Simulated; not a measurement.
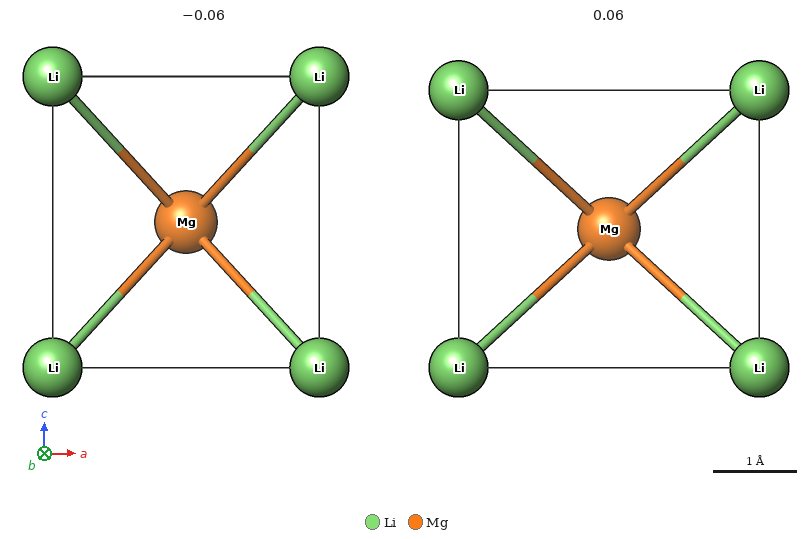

Solid LiMg (set up in Pm-3m), under uniaxial strain along a (b, c relaxed, atoms fixed by symmetry), with energies (extrapolated to zero smearing) counted from the relaxed crystal, which is the row at zero. The picture shows the first and the last member. The picture is a ball-and-stick view of the cell of the calculation, seen along the b axis.

Computed with an electronic-structure code: DFT PBE, scalar-relativistic, plane waves, PAW. (plane-wave cutoff 420 eV; k-point mesh 12 × 12 × 12; occupations gaussian; smearing width 0.1 eV; no spin polarisation; force threshold 0.008 eV/Å)

```tsv
strain	energy (meV/atom)	a (Å)	b (Å)
−0.06	4.08	3.225	3.518
−0.04	2.03	3.294	3.493
−0.02	?	?	?
0.0	0.00	3.431	3.431
0.02	0.78	3.500	3.406
0.04	1.65	3.569	3.377
0.06	3.12	3.637	3.352
```

Q: One row is withheld. What does the calculation give there?

A: A parabola through three neighbouring rows (−0.06, −0.04, 0.0) gives, with Lagrange weights, (−0.3333)(4.08) + (1.0000)(2.03) + (0.3333)(0.00) = 0.67 meV/atom. The calculation gives 0.70 meV/atom (a = 3.363 Å, b = 3.460 Å). The estimate is 0.03 meV/atom too low. From the first member to the last: Mg–Mg 3.225 → 3.637 Å, Mg–Mg 3.518 → 3.352 Å, Li–Mg 2.964 → 2.987 Å.

The whole series:

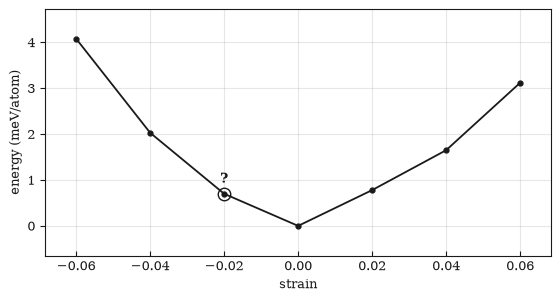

Wall time of the runs with 2 atoms in the input, where recorded: PBE single point, 1.1 s; PBE cell relaxation (6 runs), 12 to 16 s each. They ran on one thread (processor not recorded). Launch command of the longest: `dft run input.yaml --threads 1 --pin off --max-ram 1331MiB --backend cpu --events-out ev --progress --plain --runs-dir out`. Each time covers all that its run computed. The program was a development build.
